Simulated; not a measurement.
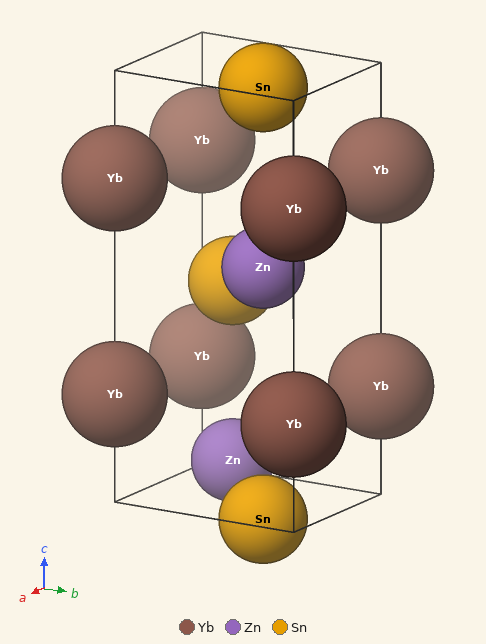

Shown here is a spheres-only view of the crystal, taken slightly off an axis. The box is the simulation cell; atoms on or close to its faces, edges and corners are drawn wherever they repeat.

```
CELL_PARAMETERS angstrom
2.32044 4.01913 0.00000
-2.32044 4.01913 0.00000
0.00000 0.00000 7.46296
ATOMIC_POSITIONS crystal
Yb 0.00000 0.00000 0.25000
Yb 0.00000 0.00000 0.75000
Zn 0.33330 0.33340 0.06190
Zn 0.66660 0.66670 0.56190
Sn 0.33330 0.33340 0.47780
Sn 0.66660 0.66670 0.97780
```

The numbers come from DFT, PAW plane waves, r2SCAN, using an energy cutoff of 500 eV, Brillouin-zone sampling on a 6×6×3 mesh, Fermi-Dirac smearing of 0.1 eV, no spin polarisation (a spin-restricted run, not always the ground state).

> What charge does Bader's analysis assign to each element?

Yb +1.32 e; Zn -0.31 e; Sn -1.01 e.

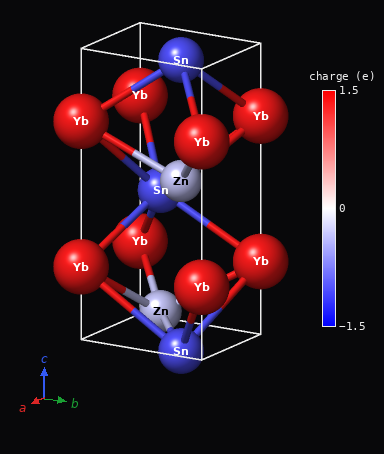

The atoms coloured by those charges.

Shown is a structure as deposited in the Crystallography Open Database, scaled to 99.5 % of the listed volume, as it stood before any relaxation. It went into a calculation with the program.

Cost: the run behind this (6 atoms in its input) took 2.4 min of wall time on one thread (processor not recorded). The program was a development build.
